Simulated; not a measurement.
## Mending a geometry relaxation on Sr

System: Sr (P6₃/mmc, 2 atoms in the cell).
Method of the first run: DFT, PBEsol, plane waves, PAW.

The structure derives from an entry of the Crystallography Open Database. Text and figures count atoms from 1; the logs count them from 0 in places.

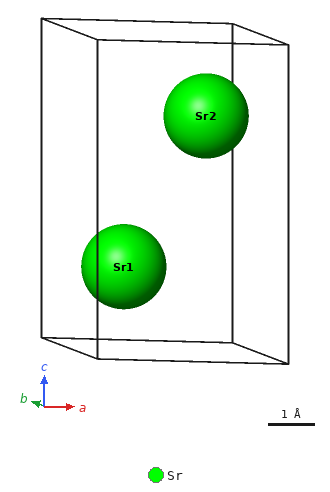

Figure 1. The starting structure (spheres-only view of the cell of the calculation, seen slightly off an axis; atoms are numbered from 1 in the order of the input).

**Input, the first run**
```yaml
crystal:
  lattice:
    - [4.31, 0.0, 0.0]
    - [-2.155, 3.73256949031, 0.0]
    - [0.0, 0.0, 7.05]
  atoms:
    - { symbol: Sr, position: [0.333333333333, 0.666666666667, 0.25] }
    - { symbol: Sr, position: [0.666666666667, 0.333333333333, 0.75] }
kpoints:
  mp_grid: { grid: [12, 12, 6] }
scf:
  occupations: { method: fermi_dirac, width: 0.1 }
  max_iter: [1, 2]
hamiltonian:
  xc: pbesol
  pseudopotentials: { kind: paw }
relax:
  f_tol: 0.002
  max_steps: 80
  cell: {}
output:
  forces: true
  stress: true
```

Launched with:
```bash
dft run input.yaml --threads 1 --pin off --max-ram 2560MiB --backend cpu --events-out ev --progress --plain --runs-dir out
```

Hardware: 1 thread of Intel Xeon @ 2.50GHz (Skylake/Cascade Lake), 16 GiB of memory available, shared host.

**Output (the first run)**
```
Error: YAML parse error: error: line 13 column 13: expected string scalar
  --> <input>:13:13
   |
11 | scf:
12 |   occupations: { method: fermi_dirac, width: 0.1 }
13 |   max_iter: [1, 2]
   |             ^ expected string scalar
14 | hamiltonian:
15 |   xc: pbesol
   |
```

**What should be changed in this input?**

The input was spoiled on purpose: a value of the wrong type. The program refused the input: “YAML parse error: error: line 13 column 13: expected string scalar --> <input>:13:13 | 11 | scf: 12 | occupations: { method: fermi_dirac, width: 0.1 } 13 | max_iter: [1, 2] | ^ expected string scalar 14 | hamiltonian: 15 | xc: pbesol |”

A run of the same system that converges differs from this input as follows (lines with − go, lines with + come):
```diff
-  max_iter: [1, 2]
```

**Output, shortened to warnings, some set-up lines, iterations and results (the second run)**
```
Basis set: ecut = 420 eV, 2213 PW (Γ), exchange–correlation on 60×60×96 points (8 copies of the dense FFT grid, shifted against one another)
Symmetry: 24 space group operations
k-points: 76 of 864
Initial density: superposition of atomic densities (neutral atoms: chi_scale 0, normalization atom), corrected by the library's trained network
[...]
SCF iter   1: F=—  HF=-6984.437268 eV  |F-HF|=—  |Δ(HF+E_count)|=         —  Δρ=1.64e-3  dr2=5.38e-3  ethr=1.77e-3  ⟨swp⟩=9.0  Hψ=17750  notcnv=0
SCF iter   2: F=—  HF=-6984.437774 eV  |F-HF|=—  |Δ(HF+E_count)|=   5.06e-4  Δρ=1.01e-3  dr2=2.80e-3  ethr=2.69e-5  ⟨swp⟩=2.0  Hψ=2371  notcnv=0
SCF iter   3: F=—  HF=-6984.437213 eV  |F-HF|=—  |Δ(HF+E_count)|=   5.61e-4  Δρ=1.82e-4  dr2=8.76e-5  ethr=1.40e-5  ⟨swp⟩=1.1  Hψ=1377  notcnv=0
SCF iter   4: F=—  HF=-6984.437187 eV  |F-HF|=—  |Δ(HF+E_count)|=   2.58e-5  Δρ=4.74e-5  dr2=2.44e-6  ethr=4.38e-7  ⟨swp⟩=2.3  Hψ=1691  notcnv=0
SCF iter   5: F=—  HF=-6984.437188 eV  |F-HF|=—  |Δ(HF+E_count)|=   4.96e-7  Δρ=9.15e-6  dr2=1.65e-7  ethr=1.22e-8  ⟨swp⟩=2.4  Hψ=2161  notcnv=0
[... 23 lines ...]
SCF iter   2: F=—  HF=-6984.461191 eV  |F-HF|=—  |Δ(HF+E_count)|=   7.25e-6  Δρ=1.55e-5  dr2=3.11e-8  ethr=6.33e-10  ⟨swp⟩=2.4  Hψ=2151  notcnv=0
SCF iter   3: F=—  HF=-6984.461191 eV  |F-HF|=—  |Δ(HF+E_count)|=   4.43e-8  Δρ=8.85e-7  dr2=3.05e-10  ethr=1.56e-10  ⟨swp⟩=2.4  Hψ=2114  notcnv=0
SCF iter   4: F=-6984.461191 eV  HF=-6984.461191 eV  |F-HF|=0.00e0  |Δ(HF+E_count)|=  9.09e-11  Δρ=1.55e-7  dr2=1.20e-11  ethr=1.00e-12  ⟨swp⟩=7.1  Hψ=6110  notcnv=0
SCF 5 converged in 4 iterations: F = -6984.461191 eV  dr2 = 1.20e-11
relax step   5: F+E_penalty+E_count = -6984.46119142 eV  Δ(F+E_penalty+E_count) = +9.494e-5 eV  max|allowed force component| = 8.789e-17 eV/Å  Δτ_max = 0.0000 Å  P = -0.003 …
basis re-selected at this cell: Δ(F+E_penalty+E_count) = +9.494e-5 eV, ΔP = -0.001 GPa vs the last step (what re-selecting the basis moved, of the pressure what is left beyond the Pulay correction that the steps carried, after the strain that the cell walked since its last selection, with what the …
SCF converged after 4 iterations
Free energy (F): -6984.461191 eV
Harris-Foulkes:  -6984.461191 eV  (|F-HF|=0.00e0)
Internal energy: -6984.369897 eV  (E = F + TS)
E sigma→0 (E₀):  -6984.415544 eV
Entropy (-TS):   -0.091294 eV (-45.647 meV/atom)
Fermi energy:    5.302328 eV
--- Per-component energies (eV) ---
  E_band       = -265.088384
  E_kinetic    = 483.562702
  E_local      = -1518.236853  (includes V_loc(G=0)·N_el)
  E_nonlocal   = 408.635175
  E_hartree    = 380.939365
  E_xc         = -339.158301
  E_vxc        = -317.486937  (∫ρ·V_xc dr)
  E_paw        = -5289.158410  (= ΣΔE_a)
  E_vpaw       = -83.441142  (= ΣTr[D̂ρ^β])
  E_aug_tail   = -0.000003  (compensation charges beyond the density's cutoff)
  E_ewald      = -1111.222266
  E_core_change = 0.268695  (= ΣΔE_core)
  E_smearing   = -0.091294  (= −TS)
  E_closure    = 0.000000  (closes the sum)
  Σ components = -6984.461191   (vs F -6984.461191, Δ=0.00e0)
--- Forces (eV/Å), atoms counted from 1 ---
  atom   1  Sr    -0.00000000    -0.00000000    -0.00000000
  atom   2  Sr     0.00000000     0.00000000     0.00000000
  max |Σ_I F_I| component: 1.85e-17 eV/Å
--- Stress (GPa, compression-positive) ---
       -0.005743       0.000000      -0.000000
       -0.000000      -0.005743       0.000000
       -0.000000       0.000000       0.001563
  P = ⅓ Tr σ = -0.0033 GPa (-0.033 kbar)
--- Relaxed structure (4 steps of the walk, 4 accepted, 1 SCFs on fresh bases) ---
  F+E_penalty+E_count = -6984.46119142 eV   max|allowed force component| = 8.789e-17 eV/Å   (the final SCF, on the basis selected at the relaxed cell)
  cell:  # Å, volume = 104.8455 Å³
    - [4.196162649659676, -2.28646765827745e-34, 0.0]
    - [-2.098081324829838, 3.6339834530167, 0.0]
    - [0.0, 0.0, 6.875660736248226]
  atoms:
    - { symbol: Sr, position: [0.33333333333333337, 0.6666666666666667, 0.25000000000000006] }
    - { symbol: Sr, position: [0.6666666666666667, 0.33333333333333337, 0.7500000000000001] }
```

**The two runs side by side**

```tsv
quantity	the first run	the second run
outcome	refused	converged
free energy per atom (eV)	–	−3492.2306
pressure (GPa)	–	0.00
volume per atom (Å³)	–	52.42
largest force (eV/Å)	–	0.000
SCF iterations	–	23
irreducible k-points	–	76
```
